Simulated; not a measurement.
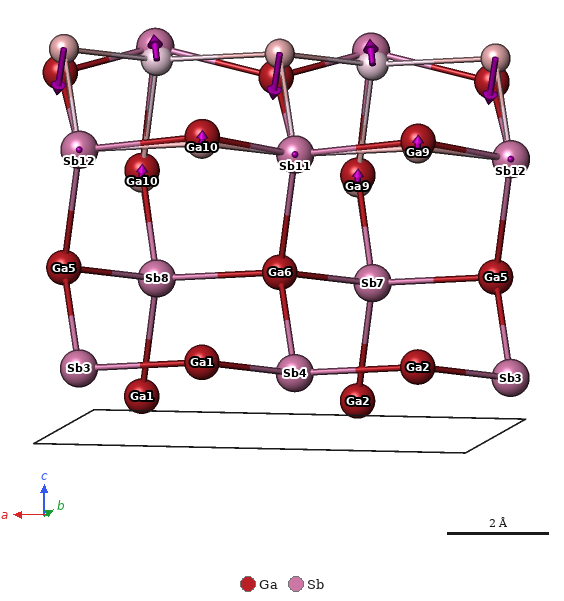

This is a constrained relaxation of a slab of composition GaSb (cut from the F-43m phase). The starting structure is drawn faded, the final one solid; purple arrows show the displacements, 2 times their true length.

Style: ball-and-stick. Shown: the cell of the calculation, outlined in the plane, without the vacuum (origin shifted), from a free direction.

Case: clean slab, lower planes held. The slab is the (1 1 0) face of GaSb. 8 atoms are held fixed.

Method: DFT PBE, scalar-relativistic, plane waves, PAW. Settings: plane-wave cutoff 420 eV; k-point mesh 2 × 3 × 1; occupations gaussian; smearing width 0.1 eV; no spin polarisation; dipole correction; atoms relaxed in a fixed cell; force threshold 0.03 eV/Å; at most 70 steps.

Atoms of which element are displaced furthest, and by how much?

Gallium: up to 0.57 Å, against 0.31 Å for antimony.

Describe the change and its energy.

The largest moves, 0.57 Å, are those of Ga atoms. By element the largest moves are Ga 0.57 Å, Sb 0.31 Å. The lattice vectors keep their values. Near-neighbour distances that change, for instance: Ga–Sb 2.691 → 2.785 Å, Ga–Sb 2.691 → 2.650 Å, Ga–Sb 2.691 → 2.714 Å. Among the angles between lasting bonds that change: Ga–Sb–Ga 109.5° → 91.3°, Sb–Ga–Sb 109.5° → 123.3°, Ga–Sb–Ga 109.5° → 95.9°. After 4 geometry steps the energy has fallen by 0.893 eV per cell of the calculation. The largest force component left free by the constraints goes from 0.86 to 0.0093 eV/Å.

A run of the PBE relaxation behind this (16 atoms in its input) took 2.5 min of wall time on 4 threads of Arm Neoverse V1, with a peak memory of 2.6 GiB. The command was `dft run input.yaml --threads 4 --pin off --max-ram 10240MiB --backend cpu --events-out ev --progress --plain --runs-dir out`. The host was shared, and the program was a development build.
